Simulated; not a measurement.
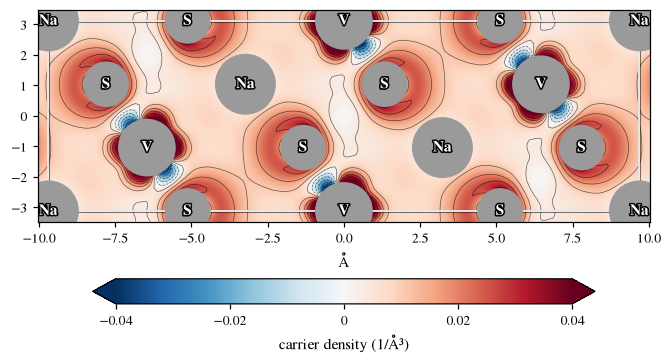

The picture shows: NaVS2. Where the extra electron sits when 0.5 electron is added to the 4-atom cell of the calculation (uniform compensating background, atoms fixed); the change of density for each carrier, counted positive where the carrier is: a map on the (110) plane of the conventional cell, with grey discs over the atomic cores. Cores are masked to 1.0 Å (Na), 0.9 Å (V) and 0.7 Å (S).

Space group R-3m; spin-polarised. The cell comes from a database of computed structures, not from a measurement.

Computed with DFT PBE, scalar-relativistic, plane waves, PAW.

Core electrons are frozen (PAW), so the fields are smoothed inside the atomic spheres.

Input

```
crystal:
  lattice:
    - [-1.7993010104, 3.1164807681, 0.0]
    - [-3.5986020208, 0.0, 0.0]
    - [-1.7993010104, 1.0388269227, 6.4610546979]
  atoms:
    - { symbol: Na, position: [0.5, 0.5, 0.5] }
    - { symbol: V, position: [0.0, 0.0, 0.0], spin: 1.74 }
    - { symbol: S, position: [0.73562113, 0.73562113, 0.79313661], spin: -0.04 }
    - { symbol: S, position: [0.26437887, 0.26437887, 0.20686339], spin: -0.04 }
magnetization:
  spin_polarized: true
total_charge: -0.5
basis:
  ecutwfc: 420
  fft_grid_basis: typed
kpoints:
  mp_grid: { grid: [9, 9, 10] }
hamiltonian:
  xc: pbe
  pseudopotentials: { kind: paw }
scf:
  occupations: { method: gaussian, width: 0.05 }
output:
  forces: true
  stress: true
  eigenvalues: true
  bader: true
  write_density: true
  volumetric_format: npy
  populations: true
```

Command:

```sh
dft run input.yaml --threads 2 --pin off --max-ram 4096MiB --backend cpu --events-out ev --progress --plain --runs-dir out
```

The picture shows the conventional cell (a = 3.60 Å, b = 3.60 Å, c = 19.38 Å, α = 90.00°, β = 90.00°, γ = 120.00°).

Question: Where does the doped charge go?

Answer: Summed over atomic cells sized by the Bader volumes, the added electron divides as S about 70 %, V about 25 % and Na little; the most favoured element is V, which fills 15 % of the volume.
- Over the whole cell, outside the cores, it is densest at the edge of the masked core of V.
- The counter-flow of charge adds up to under 0.1 e for each carrier.
- These are shares of the net change, screening included; the states that take the carrier can be more concentrated.
- This is very heavy doping, far beyond the dilute limit.
- The cell's moment goes from 2.00 to 2.50 μB.

Of two timed runs behind this (inputs of 4 atoms), the shorter took 2.4 min of wall time and the longer 3 min, on 2 threads of Intel Xeon at 2.5 GHz (Skylake/Cascade Lake). The hosts were shared with other jobs. The program was a development build.
